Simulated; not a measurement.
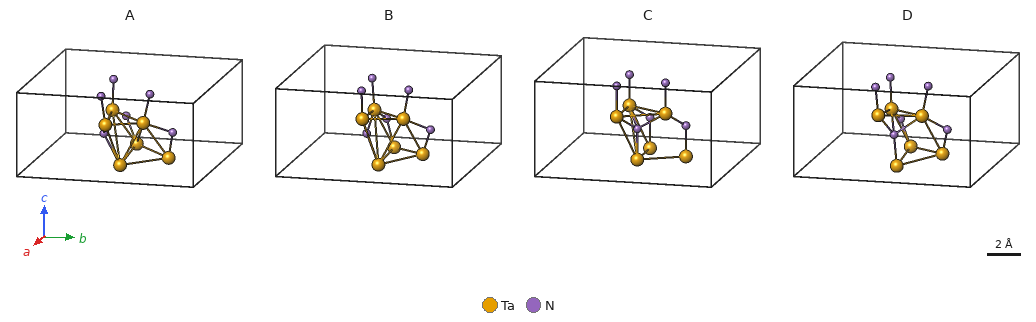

4 geometries from one relaxation of a wire of composition TaN, in shuffled order. A ball-and-stick model of the cell of the calculation, with the vacuum cut short, seen slightly off an axis.

Case: wire along [0 0 1], 12 atoms a period.

Method: DFT PBE, scalar-relativistic, plane waves, PAW. Settings: plane-wave cutoff 420 eV; k-point mesh 1 × 1 × 9; occupations gaussian; smearing width 0.05 eV; collinear spin; cell relaxed at fixed a, b, alpha, beta, gamma; force threshold 0.02 eV/Å; at most 45 steps.

**Order the frames from highest to lowest energy.**

C, D, B, A. They are steps 0, 8, 15, 37, at +6.154 eV per cell of the calculation, +0.442 eV per cell of the calculation, +0.236 eV per cell of the calculation relative to the last. The largest move relative to the centre of the atoms is that of an N atom, 1.00 Å. Largest moves by element: N 1.00 Å, Ta 0.63 Å. Along the periodic axis the drawn cell goes c 6.105 → 5.370 Å (−12.0 %). Among the contacts that change: Ta–Ta 4.750 → 3.354 Å, Ta–Ta 3.554 → 2.911 Å, Ta–Ta 3.554 → 2.961 Å, Ta–Ta 3.554 → 3.002 Å. Among the angles between lasting bonds that change: Ta–Ta–N 90.0° → 127.2°, Ta–Ta–N 90.0° → 115.7°, Ta–N–Ta 120.6° → 97.9°. Over 31 accepted moves (37 points after the start) the energy falls by 6.154 eV per cell of the calculation. Largest force component: 3.9 eV/Å at the start, 0.012 eV/Å at the end. The line search rejected the trial steps at points 5, 16, 29, 31 of the run, counted from 0. At 2 points the geometry stayed and the basis and grid were re-selected for the new cell (energy shift of 18.3 meV per cell of the calculation at most each time). The program noted that the starting moments weren't kept. The run may lie on a higher electronic state than the lowest, so the end point isn't shown to be the ground-state structure.

Limits of the set-up: the k-point mesh may be coarse for a cell with partly filled bands.

Cost: the PBE cell relaxation behind this (12 atoms in its input) took 28 min on 4 threads of Arm Neoverse V2, with a peak memory of 2.2 GiB. The command was `dft run input.yaml --threads 4 --pin off --max-ram 11264MiB --backend cpu --events-out ev --progress --plain --runs-dir out`. The host was shared, so the time is rough. The program was a development build.
